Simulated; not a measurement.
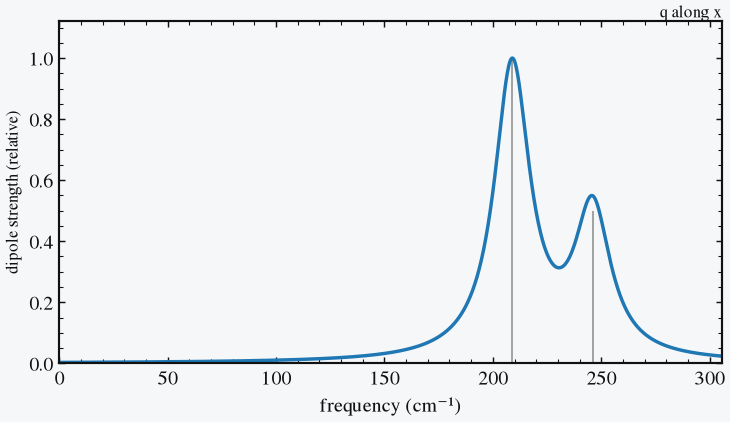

The figure shows the polar optical modes, transverse and longitudinal, approaching the zone centre along x. Lines are broadened by Lorentzians of 20 cm⁻¹ full width; the spectrum is scaled to its strongest line.

Method: optical phonons of an insulator on the approach to the zone centre along x, y and z with the field of polar modes, imaginary frequencies are negative; plane waves with PAW datasets. Level: PBEsol, no spin polarisation.

> For which of these solids was it computed?
A. BN, F-43m (No. 216), 5.7 Å³/atom
B. ZnSe, F-43m (No. 216), 22.3 Å³/atom
C. GaN, F-43m (No. 216), 11.1 Å³/atom

B, ZnSe: strongest line at 208.9, highest clear line at 246.0 cm⁻¹. The others give: GaN, strongest line at 553.3, highest clear line at 729.0 cm⁻¹; BN, strongest line at 1072.9, highest clear line at 1302.5 cm⁻¹.

For GaN, limits of the calculation: response not fully shown to be converged on the k mesh.

For ZnSe, limits of the calculation: response not fully shown to be converged on the k mesh.

Timing: 3 timed runs behind this (PBEsol phonon) took 7.7 s to 9.2 min of wall time each, on one thread of various Arm Neoverse and Intel Xeon processors. The hosts were shared with other jobs. The program was a development build.
